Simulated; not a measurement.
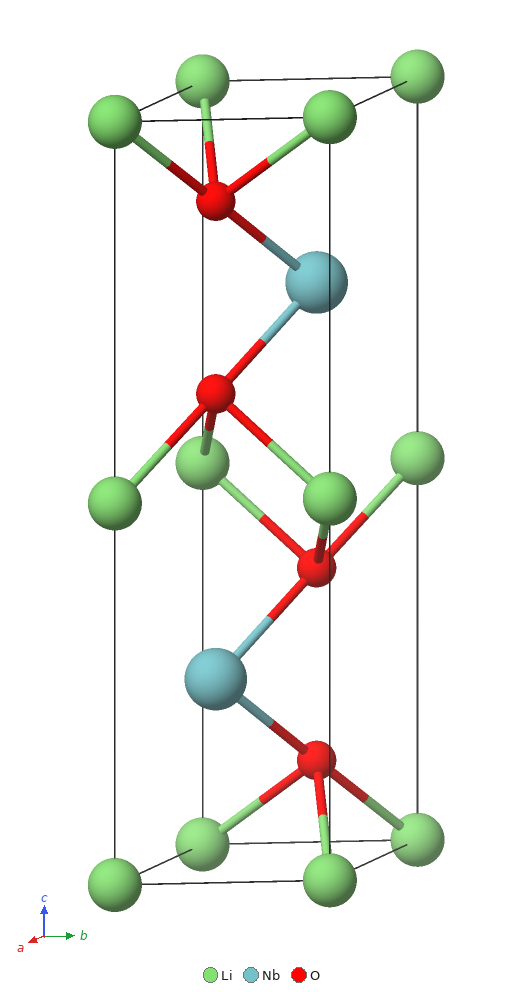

Structure drawing (ball-and-stick), viewed slightly off an axis. One conventional unit cell is outlined, and atoms on its boundary appear in each equivalent place. Cell: a = 2.92 Å, b = 2.92 Å, c = 10.53 Å, α = 90.00°, β = 90.00°, γ = 120.00°.

The model was built from a structure as deposited in the Crystallography Open Database. Earlier steps of the study may have refined or changed the cell and positions. An electronic-structure calculation with the program was run on it.

Q: What structure is drawn here?

A: The formula is LiNbO2. The lattice is primitive hexagonal and the space group P6_3/mmc (No. 194). It has 8 atoms to the cell (2 Li, 2 Nb, 4 O). Li sits among six O in an octahedral arrangement at about 2.1 Å. Nb bonds to six Nb and six O (about 2.9 Å to Nb, 2.1 Å to O). About every O there are three Li and three Nb in an octahedral arrangement (about 2.1 Å to Li, 2.1 Å to Nb). With all bonds counted the structure is a three-dimensional framework. Leaving out the bonds to Li, what remains is NbO2 layers parallel to (001).

Electronic-structure method: DFT PBE, scalar-relativistic, plane waves, PAW. Parameters: 420 eV cutoff, a 12×12×4 mesh of k-points, Gaussian smearing of 0.02 eV, no spin polarisation.

Q: Is the electronic structure metallic or gapped?

A: A semiconductor at this level, with a gap of 1.63 eV, direct.

Q: What charge does Bader's analysis assign to each element?

A: Li +0.90 e; Nb +1.72 e; O -1.31 e.

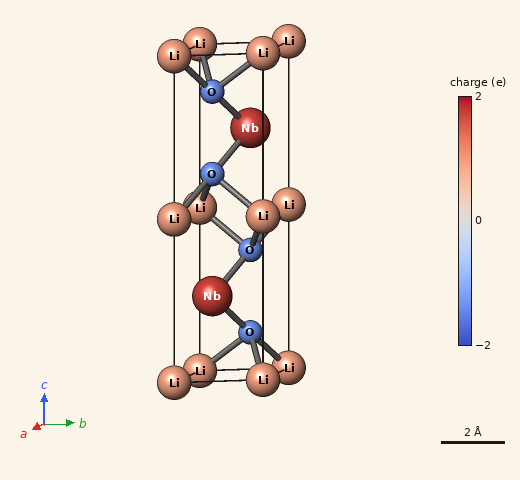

The atoms coloured by those charges. The run's cell of 8 atoms is drawn.

Q: Is the structure relaxed at this level of theory?

A: Yes. All forces vanish to within 0.01 eV/Å. The pressure is 0.0 GPa, close to zero.

Run time: the PBE single point behind this (8 atoms in its input) took 82 s of wall time on one thread of Arm Neoverse V2, with a peak memory of 0.54 GiB. The command was `dft run input.yaml --threads 1 --pin off --max-ram 2560MiB --backend cpu --events-out ev --progress --plain --runs-dir out`. The host was shared, and the program was a development build.
